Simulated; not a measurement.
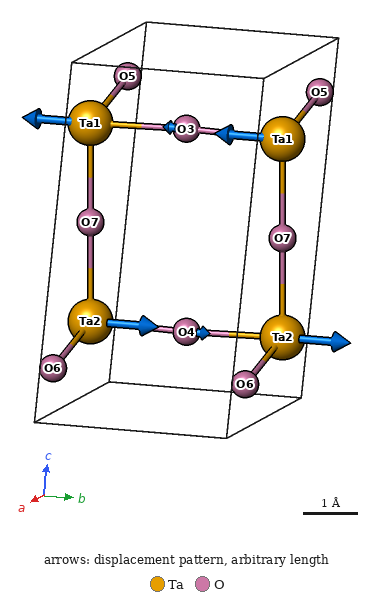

The lowest optical mode of solid Ta2O5, space group P2/m (No. 10), at the zone centre. The blue arrows give the relative displacements of the atoms. The picture is a ball-and-stick view of the cell of the calculation, seen slightly off an axis.

Theory: DFT PBEsol, scalar-relativistic, plane waves, PAW. Settings: plane-wave cutoff 420 eV; k-point mesh 8 × 8 × 4; occupations fixed; no spin polarisation.

Frequencies are those without the non-analytic (LO–TO) term.

Question: Is the structure stable against all modes at this point?

Answer: No. This is the B_g mode at 2.8i meV, the lowest optical level, Raman-active by symmetry. The O (1g) atoms stay at rest; the O (2m) atoms hardly move; all motion is along b; atoms of one kind move against one another, with no net shift of any sublattice; the kinetic energy is shared as Ta 99 %, O 1 %. The frequency is imaginary, so the structure is unstable against this distortion. Freezing in the drawn pattern lowers the space group from P2/m to P-1 (No. 2).

Timing: the PBEsol phonon run behind this took 2.5 min of wall time on 4 threads (processor not recorded). The program was a development build.
